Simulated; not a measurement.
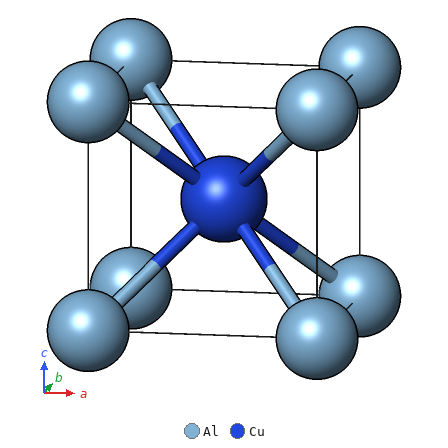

System: AlCu, space group Pm-3m (No. 221). The picture shows the cell.

Starting cell:
```
CELL_PARAMETERS angstrom
2.99751 0.00000 0.00000
0.00000 2.99751 0.00000
0.00000 0.00000 2.99751
ATOMIC_POSITIONS crystal
Al 0.00000 0.00000 0.00000
Cu 0.50000 0.50000 0.50000
```

How it was computed, with an electronic-structure code: homogeneous strain of a crystal along one Voigt pattern with engineering shear, fractional coordinates fixed, by plane-wave density functional theory with PAW datasets, free energies less that of the undisturbed cell, pressure positive in compression; scalar-relativistic. Level: r2SCAN, no spin polarisation.

wave cutoff 500 eV; k mesh 16×16×16; occupations Gaussian; smearing width 0.15 eV; k shift (0, 0, 0) (mesh steps); start as given; strain pattern (0, 0, 0, 0, 0, 1) (xx yy zz yz xz xy with engineering shear).

The points at strain −0.015, −0.005, 0.01 and 0.02 follow from computed ones by symmetry.

What does the calculation give for the energy change, tensile stress summed over the strain pattern and pressure against strain? The strain takes the values −0.0200, −0.0150, −0.0100, −0.0050, 0.0000, 0.0025, 0.0050, 0.0075, 0.0100, 0.0125, 0.0150, 0.0175, 0.0200.

The energy change is 0.55 meV/atom at strain −0.0200 and 0.55 meV/atom at 0.0200; the lowest computed point is at strain 0.0000 (0.00 meV/atom), in a single well. The tensile stress summed over the strain pattern rises from −0.741 GPa at strain −0.0200 to 0.741 GPa at 0.0200, and changes sign near 0.0000. The pressure goes from −4.844 GPa at strain −0.0200 to −4.844 GPa at 0.0200, not monotonically, with a low of −4.904 GPa at 0.0000. The slope of stress against strain at the start, which at zero pressure is the clamped-ion constant C66, is 33 GPa.

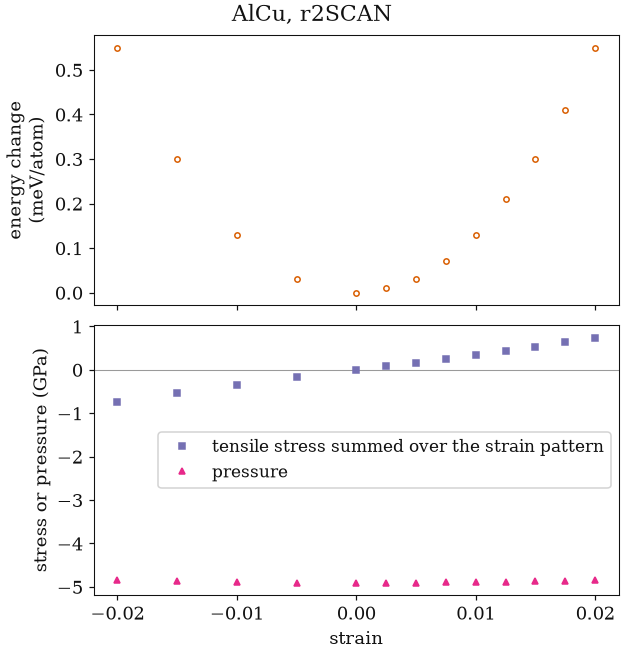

Keep in mind: reference crystal is not relaxed.

Time and hardware: 9 of the runs behind this (r2SCAN single point; inputs of 2 atoms) took 22 to 43 s of wall time each (median 35 s), on one thread of AMD EPYC (Zen 3) or Arm Neoverse V1. Launch command: `dft run input.yaml --threads 1 --pin off --max-ram 2560MiB --backend cpu --events-out ev --progress --plain --runs-dir out`. The hosts were shared, and the program was a development build.
